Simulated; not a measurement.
Scan of the k-point mesh.
The run: MgTl (Pm-3m, 2 atoms in the cell), by DFT, PBE, PAW with the program's default frozen-core files, scalar-relativistic; cutoff 420 eV, Fermi–Dirac smearing of 0.05 eV.
ΔE is the free energy less its value at the densest setting, 13×13×13.
Dashed lines or grey bands mark the tolerance: 1 meV/atom and 0.1 GPa.
On logarithmic panels, open markers lie below the reference value and filled ones above.
Values: 3×3×3, 4×4×4, 7×7×7 and 13×13×13.

Question: How do the results converge (to 1 meV/atom and 0.1 GPa)?

Answer: The free energy at the last setting but one, 7×7×7, is still more than 1 meV/atom from the densest setting's value, so the scan doesn't show it converged. It is off by 50 meV/atom at 3×3×3, 92 meV/atom at 4×4×4 and 2.1 meV/atom at 7×7×7 (always above it). The pressure at the last setting but one, 7×7×7, is still more than 0.1 GPa from the densest setting's value, so the scan doesn't show it converged. It is off by 3.9 GPa at 3×3×3, 0.84 GPa at 4×4×4 and 0.67 GPa at 7×7×7.

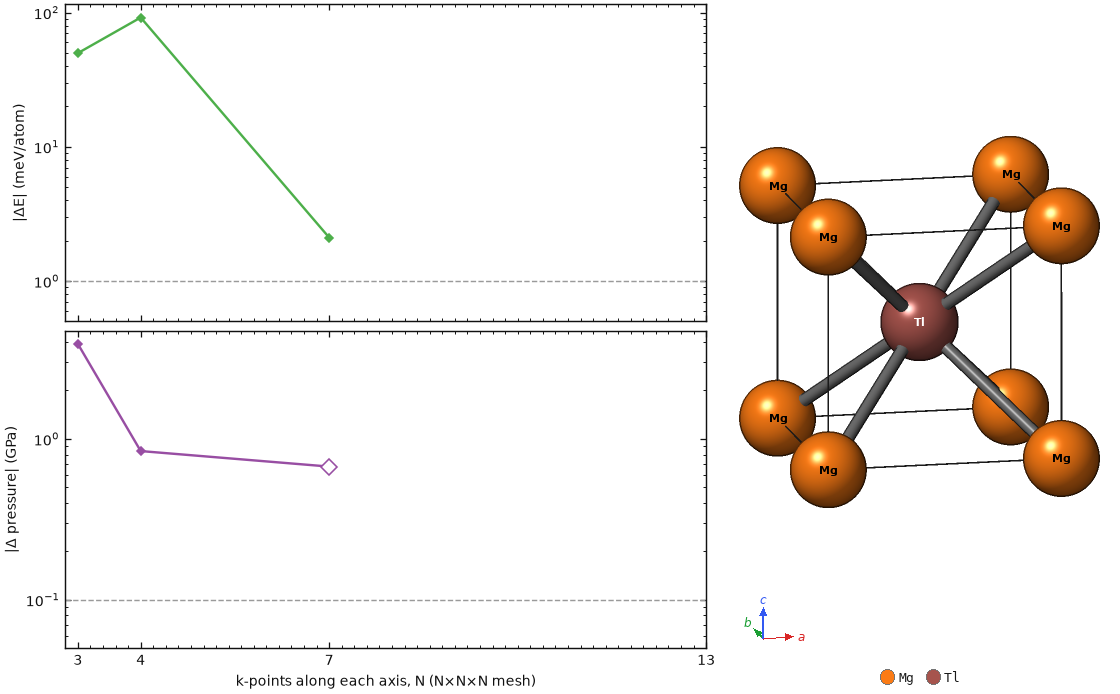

Beside the plot: the structure.

Cost: 4 timed runs behind this (inputs of 2 atoms) took 1.8 to 3.9 s of wall time each, on one thread of Arm Neoverse V2. Launch command: `dft run input.yaml --threads 1 --pin off --max-ram 2048MiB --backend cpu --events-out ev --progress --plain --runs-dir out`. The hosts were shared, and the program was a development build.
